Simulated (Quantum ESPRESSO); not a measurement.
## Single-point calculation, with input and output: Hf (part 1 of 2)

- system: Hf (Im-3m, 1 atom in the cell)
- method: Kohn-Sham DFT of a periodic cell, rev-vdW-DF2, PseudoDojo 0.4.1 SR PBE standard, no spin polarisation (Quantum ESPRESSO 7.5)

The structure derives from an entry of the Crystallography Open Database. The volume is scaled by 0.96.

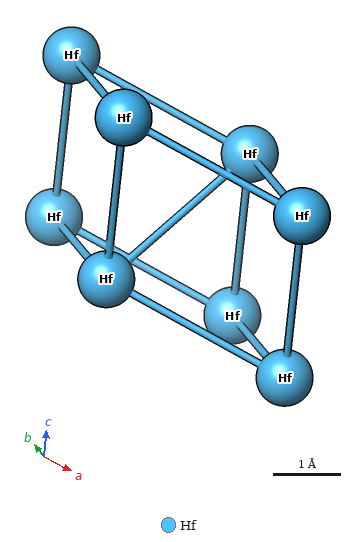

Figure 1. The structure (ball-and-stick view of the cell of the calculation, seen slightly off an axis).

### Summary

```csv
quantity,value
outcome,converged
space group (tolerance 0.01 Å),Im-3m (229)
electrons treated,12
free energy,−1535.4127 eV
Fermi energy,14.040 eV
gap on the k-point mesh,none (metallic)
pressure,−4.00 GPa
largest force (length of the vector),under 0.001 eV/Å
hardware,"1 thread of AMD EPYC (Zen 4), 16 GiB of memory available, shared host"
wall time,80 s
peak memory,0.07 GiB
```

### Notes

Further notes kept with the run: potentials made for another functional. Points of doubt noted for this run: potentials made for another functional. Spin–orbit coupling is left out, which matters for Hf.

### Input file
```
&CONTROL
  calculation = 'scf'
  prefix = 'pwscf'
  outdir = './tmp'
  pseudo_dir = './pseudo'
  tprnfor = .true.
  tstress = .true.
  disk_io = 'nowf'
/
&SYSTEM
  ibrav = 0
  nat = 1
  ntyp = 1
  ecutwfc = 58
  nbnd = 12
  input_dft = 'vdw-df2-b86r'
  occupations = 'smearing'
  smearing = 'fd'
  degauss = 0.00367493
/
&ELECTRONS
  conv_thr = 2d-10
  electron_maxstep = 120
  mixing_beta = 0.5
/
ATOMIC_SPECIES
Hf   178.4900 Hf.upf
CELL_PARAMETERS angstrom
  -1.7806051177    1.7806051177    1.7806051177
   1.7806051177   -1.7806051177    1.7806051177
   1.7806051177    1.7806051177   -1.7806051177
ATOMIC_POSITIONS crystal
Hf     0.0000000000    0.0000000000    0.0000000000
K_POINTS automatic
10 10 10 0 0 0
```

Command:
```bash
OMP_NUM_THREADS=1 pw.x -in pw.in > pw.out
```

### What the program printed
```
This program is part of the open-source Quantum ESPRESSO suite
     for quantum simulation of materials; please cite
         "P. Giannozzi et al., J. Phys.:Condens. Matter 21 395502 (2009);
         "P. Giannozzi et al., J. Phys.:Condens. Matter 29 465901 (2017);
         "P. Giannozzi et al., J. Chem. Phys. 152 154105 (2020);
          URL
     in publications or presentations arising from this work. More details at

     IMPORTANT: XC functional enforced from input :
     Exchange-correlation= VDW-DF2-B86R
                           (   1   4  26   0   2   0   0)
     Any further DFT definition will be discarded
     Please, verify this is what you really want

     Message from routine setup:
     using ibrav=0 with symmetry is DISCOURAGED, use correct ibrav instead

     G-vector sticks info
     --------------------
     sticks:   dense  smooth     PW     G-vecs:    dense   smooth      PW
     Sum         599     599    217                 9189     9189    1985

     Using Slab Decomposition

     bravais-lattice index     =            0
     lattice parameter (alat)  =       5.8281  a.u.
     unit-cell volume          =     152.3910 (a.u.)^3
     number of atoms/cell      =            1
     number of atomic types    =            1
     number of electrons       =        12.00
     number of Kohn-Sham states=           12
     kinetic-energy cutoff     =      58.0000  Ry
     charge density cutoff     =     232.0000  Ry
     scf convergence threshold =      2.0E-10
     mixing beta               =       0.5000
     number of iterations used =            8  plain     mixing
     Exchange-correlation= VDW-DF2-B86R
                           (   1   4  26   0   2   0   0)

     celldm(1)=   5.828102  celldm(2)=   0.000000  celldm(3)=   0.000000
     celldm(4)=   0.000000  celldm(5)=   0.000000  celldm(6)=   0.000000

     crystal axes: (cart. coord. in units of alat)
               a(1) = (  -0.577350   0.577350   0.577350 )
               a(2) = (   0.577350  -0.577350   0.577350 )
               a(3) = (   0.577350   0.577350  -0.577350 )

     reciprocal axes: (cart. coord. in units 2 pi/alat)
               b(1) = ( -0.000000  0.866025  0.866025 )
               b(2) = (  0.866025 -0.000000  0.866025 )
               b(3) = (  0.866025  0.866025  0.000000 )

     PseudoPot. # 1 for Hf read from file:
     Hf.upf
     Pseudo is Norm-conserving + core correction, Zval = 12.0
     Generated using ONCVPSP code by D. R. Hamann
     Using radial grid of 1656 points,  8 beta functions with:
                l(1) =   0
                l(2) =   0
                l(3) =   1
                l(4) =   1
                l(5) =   2
                l(6) =   2
                l(7) =   3
                l(8) =   3

     atomic species   valence    mass     pseudopotential
     Hf               12.00   178.49000     Hf( 1.00)

     48 Sym. Ops., with inversion, found

   Cartesian axes

     site n.     atom                  positions (alat units)
         1        Hf     tau(   1) = (   0.0000000   0.0000000   0.0000000  )

     number of k points=    47  Fermi-Dirac smearing, width (Ry)=  0.0037
                       cart. coord. in units 2pi/alat
        k(    1) = (   0.0000000   0.0000000   0.0000000), wk =   0.0020000
        k(    2) = (   0.0866025   0.0866025   0.0000000), wk =   0.0240000
        k(    3) = (   0.1732051   0.1732051   0.0000000), wk =   0.0240000
        k(    4) = (   0.2598076   0.2598076   0.0000000), wk =   0.0240000
        k(    5) = (   0.3464102   0.3464102   0.0000000), wk =   0.0240000
        k(    6) = (  -0.4330127  -0.4330127   0.0000000), wk =   0.0120000
        k(    7) = (   0.1732051   0.0866025   0.0866025), wk =   0.0480000
        k(    8) = (   0.2598076   0.1732051   0.0866025), wk =   0.0960000
        k(    9) = (   0.3464102   0.2598076   0.0866025), wk =   0.0960000
        k(   10) = (   0.4330127   0.3464102   0.0866025), wk =   0.0960000
        k(   11) = (   0.3464102   0.1732051   0.1732051), wk =   0.0480000
        k(   12) = (   0.4330127   0.2598076   0.1732051), wk =   0.0960000
        k(   13) = (   0.5196152   0.3464102   0.1732051), wk =   0.0480000
        k(   14) = (   0.5196152   0.2598076   0.2598076), wk =   0.0480000
        k(   15) = (   0.1732051   0.1732051   0.1732051), wk =   0.0160000
        k(   16) = (   0.2598076   0.2598076   0.1732051), wk =   0.0480000
        k(   17) = (   0.3464102   0.3464102   0.1732051), wk =   0.0480000
        k(   18) = (   0.4330127   0.4330127   0.1732051), wk =   0.0240000
        k(   19) = (   0.0000000   0.0000000   0.1732051), wk =   0.0120000
        k(   20) = (   0.3464102   0.2598076   0.2598076), wk =   0.0480000
        k(   21) = (   0.4330127   0.3464102   0.2598076), wk =   0.0960000
        k(   22) = (   0.0000000  -0.0866025   0.2598076), wk =   0.0480000
        k(   23) = (   0.5196152   0.3464102   0.3464102), wk =   0.0160000
        k(   24) = (  -0.0000000  -0.1732051   0.3464102), wk =   0.0480000
        k(   25) = (   0.0866025  -0.0866025   0.3464102), wk =   0.0480000
        k(   26) = (   0.0000000  -0.2598076   0.4330127), wk =   0.0480000
        k(   27) = (   0.0866025  -0.1732051   0.4330127), wk =   0.0960000
        k(   28) = (  -0.8660254  -0.3464102  -0.3464102), wk =   0.0240000
        k(   29) = (  -0.7794229  -0.2598076  -0.3464102), wk =   0.0960000
        k(   30) = (  -0.6928203  -0.1732051  -0.3464102), wk =   0.0480000
        k(   31) = (  -0.6928203  -0.2598076  -0.2598076), wk =   0.0480000
        k(   32) = (   0.3464102   0.3464102   0.3464102), wk =   0.0160000
        k(   33) = (   0.4330127   0.4330127   0.3464102), wk =   0.0240000
        k(   34) = (   0.0000000   0.0000000   0.3464102), wk =   0.0120000
        k(   35) = (  -0.0000000  -0.0866025   0.4330127), wk =   0.0480000
        k(   36) = (   0.0000000  -0.1732051   0.5196152), wk =   0.0480000
        k(   37) = (   0.0866025  -0.0866025   0.5196152), wk =   0.0480000
        k(   38) = (  -0.8660254  -0.2598076  -0.2598076), wk =   0.0240000
        k(   39) = (  -0.7794229  -0.1732051  -0.2598076), wk =   0.0960000
        k(   40) = (  -0.6928203  -0.1732051  -0.1732051), wk =   0.0160000
        k(   41) = (  -0.0000000  -0.0000000   0.5196152), wk =   0.0120000
        k(   42) = (   0.0000000  -0.0866025   0.6062178), wk =   0.0480000
        k(   43) = (  -0.8660254  -0.1732051  -0.1732051), wk =   0.0240000
        k(   44) = (  -0.7794229  -0.0866025  -0.1732051), wk =   0.0480000
        k(   45) = (   0.0000000   0.0000000   0.6928203), wk =   0.0120000
        k(   46) = (  -0.8660254  -0.0866025  -0.0866025), wk =   0.0240000
        k(   47) = (  -0.8660254  -0.8660254  -0.8660254), wk =   0.0020000

     Dense  grid:     9189 G-vectors     FFT dimensions: (  30,  30,  30)

     Initial potential from superposition of free atoms

     starting charge      11.9981, renormalised to      12.0000

     %%%%%%%%%%%%%%%%%%%%%%%%%%%%%%%%%%%%%%%%%%%%%%%%%%%%%%%%%%%%%%%%%%%%%%%%
     %                                                                      %
     % You are using vdW-DF, which was implemented by the Thonhauser group. %
     % Please cite the following two papers that made this development      %
     % possible and the two reviews that describe the various versions:     %
     %                                                                      %
     %   T. Thonhauser et al., PRL 115, 136402 (2015).                      %
     %   T. Thonhauser et al., PRB 76, 125112 (2007).                       %
     %   K. Berland et al., Rep. Prog. Phys. 78, 066501 (2015).             %
     %   D.C. Langreth et al., J. Phys.: Condens. Matter 21, 084203 (2009). %
     %                                                                      %
     % If you are calculating stress with vdW-DF, please also cite:         %
     %                                                                      %
     %   R. Sabatini et al., J. Phys.: Condens. Matter 24, 424209 (2012).   %
     %                                                                      %
     %%%%%%%%%%%%%%%%%%%%%%%%%%%%%%%%%%%%%%%%%%%%%%%%%%%%%%%%%%%%%%%%%%%%%%%%

     %%%%%%%%%%%%%%%%%%%%%%%%%%%%%%%%%%%%%%%%%%%%%%%%%%%%%%%%%%%%%%%%%%%%%%%%
     %                                                                      %
     %  vdW-DF NEWS:                                                        %
     %                                                                      %
     %  * vdW-DF3 is now available. DOI: 10.1021/acs.jctc.0c00471           %
     %    use with input_dft = 'vdW-DF3-opt1' or 'vdW-DF3-opt2'             %
     %                                                                      %
     %  * Unscreened and range-separated hybrid vdW-DF-cx functionals       %
     %    DOI: 10.1063/1.4986522 and 10.1088/1361-648X/ac2ad2               %
     %    use with input_dft = 'vdW-DF-cx0'    and 'vdW-DF-ahcx'            %
     %  * Unscreened and range-separated hybrid vdW-DF2-b86r functionals    %
     %    DOI: 10.1063/1.4986522 and DOI: 10.1103/PhysRevX.12.041003        %
     %    use with input_dft = 'vdW-DF2-br0' and 'vdW-DF2-ahbr'             %
     %                                                                      %
     %%%%%%%%%%%%%%%%%%%%%%%%%%%%%%%%%%%%%%%%%%%%%%%%%%%%%%%%%%%%%%%%%%%%%%%%

     Starting wfcs are   10 randomized atomic wfcs +    2 random wfcs

     Self-consistent Calculation

     iteration #  1     ecut=    58.00 Ry     beta= 0.50
     Davidson diagonalization with overlap
     ethr =  1.00E-02,  avg # of iterations =  4.3

     Threshold (ethr) on eigenvalues was too large:
     Diagonalizing with lowered threshold

     Davidson diagonalization with overlap
     ethr =  1.16E-04,  avg # of iterations =  3.3

     total energy              =    -112.84950202 Ry
     estimated scf accuracy    <       0.01505551 Ry

     iteration #  2     ecut=    58.00 Ry     beta= 0.50
     Davidson diagonalization with overlap
     ethr =  1.25E-04,  avg # of iterations =  1.4

     total energy              =    -112.85057662 Ry
     estimated scf accuracy    <       0.00120863 Ry

     iteration #  3     ecut=    58.00 Ry     beta= 0.50
     Davidson diagonalization with overlap
     ethr =  1.01E-05,  avg # of iterations =  2.6

     total energy              =    -112.85074601 Ry
     estimated scf accuracy    <       0.00006212 Ry

     iteration #  4     ecut=    58.00 Ry     beta= 0.50
     Davidson diagonalization with overlap
     ethr =  5.18E-07,  avg # of iterations =  2.4

     total energy              =    -112.85075130 Ry
     estimated scf accuracy    <       0.00000157 Ry

     iteration #  5     ecut=    58.00 Ry     beta= 0.50
     Davidson diagonalization with overlap
     ethr =  1.31E-08,  avg # of iterations =  2.3

     total energy              =    -112.85075185 Ry
     estimated scf accuracy    <       0.00000016 Ry
```
